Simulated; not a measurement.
LaIrP: single-point calculation

- system: LaIrP (I4₁md, 6 atoms in the cell)
- method: DFT PBE, scalar-relativistic, plane waves, PAW, no spin polarisation

The structure derives from a Materials Project entry. Figures and captions count atoms from 1; the log counts them from 0 in places.

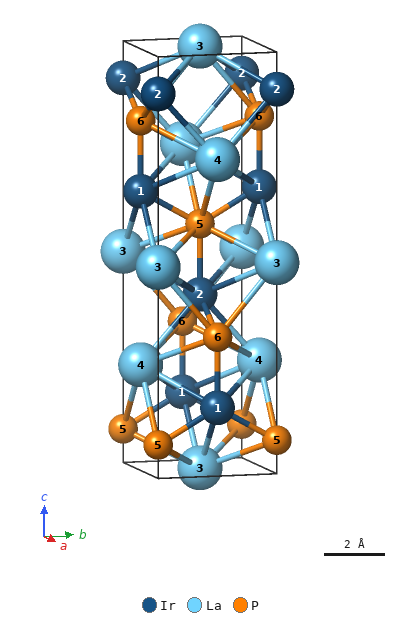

**Figure 1.** The structure (ball-and-stick view of the cell 2 times as large as that of the calculation, set on its symmetry axes, seen slightly off an axis; atoms are numbered from 1 in the order of the input). An atom can appear more than once, as a periodic image. Near neighbours in the periodic cell (some may lie outside the picture): Ir has 6 La at 3.12 to 3.21 Å and 3 P at 2.40 to 2.41 Å; La has 6 Ir at 3.12 to 3.21 Å and 6 P at 3.16 to 3.22 Å; P has 3 Ir at 2.40 to 2.41 Å and 6 La at 3.16 to 3.22 Å.

Input file:
```yaml
crystal:
  lattice:
    - [-2.08749639, 2.08749639, 7.17579726]
    - [2.08749639, -2.08749639, 7.17579726]
    - [2.08749639, 2.08749639, -7.17579726]
  atoms:
    - { symbol: Ir, position: [0.66209093, 0.16209093, 0.5] }
    - { symbol: Ir, position: [0.91209093, 0.91209093, 0.0] }
    - { symbol: La, position: [0.50078591, 0.50078591, 0.0] }
    - { symbol: La, position: [0.25078591, 0.75078591, 0.5] }
    - { symbol: P, position: [0.07970514, 0.07970514, 0.0] }
    - { symbol: P, position: [0.82970514, 0.32970514, 0.5] }
basis:
  ecutwfc: 420
kpoints:
  mp_grid: { grid: [6, 6, 6] }
hamiltonian:
  xc: pbe
scf:
  occupations: { method: gaussian, width: 0.1 }
output:
  forces: true
  stress: true
  eigenvalues: true
```

Launched with:
```bash
dft run input.yaml --threads 8 --pin off --max-ram 14336MiB --backend cpu --events-out ev --progress --plain --runs-dir out
```

Log:
```
basis.fft_grid_basis auto: the FFT boxes are laid along the combinations [[1, 0, 1], [0, 1, 1], [0, 0, 1]] of the cell's own vectors, 4.175, 4.175 and 7.759 Å long. The dense box has 30×30×54 points. Along the cell's own vectors, as sized, it would have 54×54×54, 3.24 times as many. Of the 8 symmetry operations that the crystal satisfies within crystal.symmetry.tolerance (time reversal apart; of a slab, those that keep its plane) the dense box along the cell's own vectors carries 8, and the one as laid loses 6 of those. basis.fft_grid_basis: typed keeps the cell's own vectors: state it where this run's energies or levels are differenced outside the engine with another run's, or held beside a run that keeps those vectors.
Engine: dft, aarch64-unknown-linux-gnu
Pseudopotentials: kind: paw
Pseudopotential: Ir, paw, valence charge 17, recommended cutoff 420 eV (normal), Ir.paw
Pseudopotential: La, paw, valence charge 11, recommended cutoff 420 eV (normal), La.paw
Pseudopotential: P, paw, valence charge 5, recommended cutoff 420 eV (normal), P.paw
Functional definition: PBE
  parameter kappa = 0.804
  parameter beta = 0.06672455060314922
  exchange = pbe_x(kappa = kappa, mu = beta*pi^2/3)
  correlation = pbe_c(beta = beta)
Crystal: 6 atoms, lattice volume = 125.078 Å³
Basis set: ecut = 420 eV, 2427 PW (Γ), FFT grids on a1+a3, a2+a3, a3, exchange–correlation on 60×60×108 points (8 copies of the dense FFT grid, shifted against one another)
Bands: 40, of which v1, the nominal top of the filled ones, is band 33 counted from 1 (32 counted from 0)
Symmetry: 8 space group operations
Space group: I41md (ITA 109), of the structure as read, at distance tolerance 5.0e-5 Å
k-points: 30 of 216 (time reversal used)
Non-local potential: Ir, projectors of the file, l = 0: 3, l = 1: 2, l = 2: 2, l = 3: 1
Non-local potential: La, projectors of the file, l = 0: 3, l = 1: 2, l = 2: 2, l = 3: 3
Non-local potential: P, projectors of the file, l = 0: 2, l = 1: 2, l = 2: 2
PAW form: soft (Blöchl's): semilocal exchange-correlation on the pseudo side does not see the compensation charge
PAW one-centre angular grid: Ir, 590 points (default); XC on 64 Gauss nodes
PAW one-centre angular grid: La, 590 points (default); XC on 64 Gauss nodes
PAW one-centre angular grid: P, 110 points (default); XC on 64 Gauss nodes
Initial density: superposition of atomic densities (neutral atoms: chi_scale 0, normalization atom), corrected by the library's trained network
Initial wavefunctions: pseudopotential atomic-orbital guess
Functional: x = pbe(κ = 0.804, μ = 0.2195149727645171), c = pbe(β = 0.06672455060314922)
SCF iter   1: F=—  HF=-37889.327561 eV  |F-HF|=—  |Δ(HF+E_count)|=         —  Δρ=5.65e-3  dr2=5.10e-2  ethr=1.77e-3  ⟨swp⟩=7.8  Hψ=5238  notcnv=0
preconditioner: auto → Resta (q_TF=auto, 2.453 Å⁻¹)  ε∞=7.7  [insulator: Δε(μ)=0.115 eV  Ē_g=8.721 eV  σ=0.100 eV  W_gap=0.57  n_scr=32 (ndim 8)  ℏωp=22.5 eV  f_vac=0.000  D(μ)=1.69/eV (n_scr^D=2)  ε∞_Penn≈7.7]
SCF iter   2: F=—  HF=-37889.323723 eV  |F-HF|=—  |Δ(HF+E_count)|=   3.84e-3  Δρ=2.30e-3  dr2=3.79e-3  ethr=7.73e-5  ⟨swp⟩=2.1  Hψ=2430  notcnv=0  defer=1
SCF iter   3: F=—  HF=-37889.324005 eV  |F-HF|=—  |Δ(HF+E_count)|=   2.82e-4  Δρ=9.34e-4  dr2=6.61e-4  ethr=5.74e-6  ⟨swp⟩=2.5  Hψ=1858  notcnv=0  defer=1
SCF iter   4: F=—  HF=-37889.324123 eV  |F-HF|=—  |Δ(HF+E_count)|=   1.17e-4  Δρ=1.12e-4  dr2=1.33e-5  ethr=1.00e-6  ⟨swp⟩=2.6  Hψ=1996  notcnv=0  defer=1
SCF iter   5: F=—  HF=-37889.324122 eV  |F-HF|=—  |Δ(HF+E_count)|=   2.54e-7  Δρ=2.13e-5  dr2=7.29e-7  ethr=2.02e-8  ⟨swp⟩=2.4  Hψ=2035  notcnv=0  defer=1
SCF iter   6: F=-37889.324122 eV  HF=-37889.324122 eV  |F-HF|=6.39e-9  |Δ(HF+E_count)|=   1.58e-7  Δρ=4.42e-6  dr2=2.59e-8  ethr=1.52e-10  ⟨swp⟩=18.2  Hψ=8092  notcnv=0
SCF 1 converged in 6 iterations: F = -37889.324122 eV  dr2 = 2.59e-8
  greatest PAW one-centre occupation: 1.000 electrons in one spin orbital (limit 2), on the Ir atom at site 0 (counted from 0), in its partial waves of l = 0
SCF converged after 6 iterations
Free energy (F): -37889.324122 eV
Harris-Foulkes:  -37889.324122 eV  (|F-HF|=6.39e-9)
Internal energy: -37889.315327 eV  (E = F + TS)
E sigma→0 (E₀):  -37889.319725 eV
Entropy (-TS):   -0.008795 eV (-1.466 meV/atom)
Fermi energy:    14.512899 eV
--- Per-component energies (eV) ---
  E_band       = -438.248200
  E_kinetic    = 1779.006532
  E_local      = -4502.152684  (includes V_loc(G=0)·N_el)
  E_nonlocal   = 406.089602
  E_hartree    = 1754.745702
  E_xc         = -940.942227
  E_vxc        = -1021.313446  (∫ρ·V_xc dr)
  E_paw        = -30420.658186  (= ΣΔE_a)
  E_vpaw       = -609.370799  (= ΣTr[D̂ρ^β])
  E_aug_tail   = 0.000134  (compensation charges beyond the density's cutoff)
  E_ewald      = -5965.404200
  E_smearing   = -0.008795  (= −TS)
  E_closure    = 0.000000  (closes the sum)
  Σ components = -37889.324122   (vs F -37889.324122, Δ=0.00e0)
--- Forces (eV/Å), atoms counted from 1 ---
  atom   1  Ir    -0.00000000    -0.00000000     0.06933088
  atom   2  Ir     0.00000000     0.00000000     0.06933088
  atom   3  La     0.00000000    -0.00000000    -0.00175283
  atom   4  La    -0.00000000    -0.00000000    -0.00175283
  atom   5  P     -0.00000000     0.00000000    -0.06756611
  atom   6  P      0.00000000    -0.00000000    -0.06756611
  max |Σ_I F_I| component: 2.39e-5 eV/Å
--- Stress (GPa, compression-positive) ---
       -0.457904       0.000000       0.000000
        0.000000      -0.457904       0.000000
        0.000000       0.000000      -0.334768
  P = ⅓ Tr σ = -0.4169 GPa (-4.169 kbar)
--- Band table (eV; the first three rows and the last of 30) ---
  k-point 0: bands = ["-77.0031", "-77.0031", "-34.0350", "-34.0350", "-34.0202", "-34.0153", "-33.7766", "-33.7766", "-17.6403", "-17.5910", "-1.9063", "-1.3309", "-1.3309", "-1.3020", "-1.3020", "-1.2491", "2.8491", "4.1042", "8.7046", "9.2689", "10.0031", "10.0031", "11.1616", "11.4294", "11.4724", "11.4724", "11.8825", "12.2938", "12.4647", "13.5173", "13.5173", "14.8220", "14.9126", "14.9126", "15.1196", "15.3682", "16.8752", "16.8752", "17.0198", "17.1179"]
  k-point 1: bands = ["-77.0031", "-77.0031", "-34.0357", "-34.0357", "-34.0197", "-34.0155", "-33.7771", "-33.7770", "-17.6245", "-17.5844", "-1.8066", "-1.5001", "-1.4378", "-1.4334", "-1.3873", "-1.2412", "3.3268", "4.0984", "8.9468", "9.4749", "9.6461", "10.1174", "10.8620", "10.8626", "11.7139", "11.7250", "12.1188", "12.1497", "12.5727", "13.1393", "13.4703", "14.2888", "14.3513", "15.1334", "15.7261", "15.8796", "16.7021", "16.8244", "16.9560", "17.0930"]
  k-point 2: bands = ["-77.0031", "-77.0031", "-34.0371", "-34.0371", "-34.0185", "-34.0162", "-33.7781", "-33.7780", "-17.5937", "-17.5734", "-1.6786", "-1.6717", "-1.6118", "-1.5635", "-1.4961", "-1.2869", "3.7862", "3.9825", "8.7876", "9.5955", "10.0403", "10.2507", "10.6096", "11.1165", "11.7278", "12.1304", "12.1873", "12.4828", "12.8370", "12.8454", "12.9259", "13.8239", "14.1280", "14.1954", "15.4510", "15.7974", "16.8199", "16.9456", "16.9699", "17.0201"]
  k-point 29: bands = ["-77.0031", "-77.0031", "-34.0350", "-34.0350", "-34.0178", "-34.0178", "-33.7766", "-33.7766", "-17.6157", "-17.6157", "-1.6073", "-1.6073", "-1.3566", "-1.3566", "-1.2755", "-1.2755", "3.4786", "3.4786", "9.0064", "9.0064", "9.8534", "9.8534", "11.3322", "11.3322", "11.9106", "11.9106", "12.0759", "12.0759", "13.1127", "13.1127", "13.1267", "13.1267", "15.0926", "15.0926", "15.6574", "15.6574", "16.8598", "16.8598", "17.0912", "17.0912"]
```

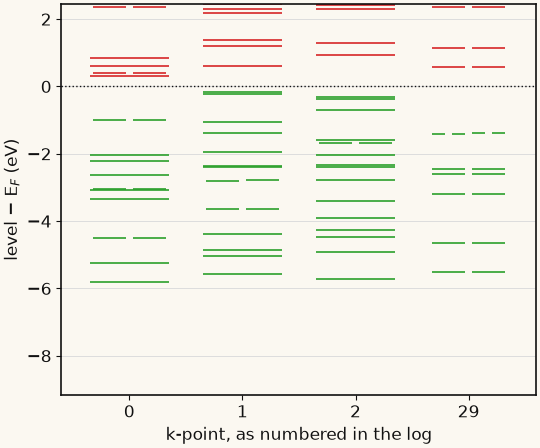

**Figure 2.** Kohn–Sham levels near the Fermi level (dotted) at the few k-points that the log prints; levels within 0.02 eV of each other stand side by side. The system is metallic on the full mesh.

Results in brief:

- outcome: converged
- space group (tolerance 0.01 Å): I4₁md (109)
- electrons treated: 66
- free energy: −37889.3241 eV
- Fermi energy: 14.513 eV
- gap on the k-point mesh: none (metallic)
- pressure: −0.42 GPa
- largest force (length of the vector): 0.069 eV/Å
- hardware: 8 threads of Arm Neoverse V1, 24 GiB of memory available, shared host
- wall time: 2.5 s (CPU time 18 s)
- peak memory: 0.56 GiB

Spin–orbit coupling is left out, which matters for Ir.
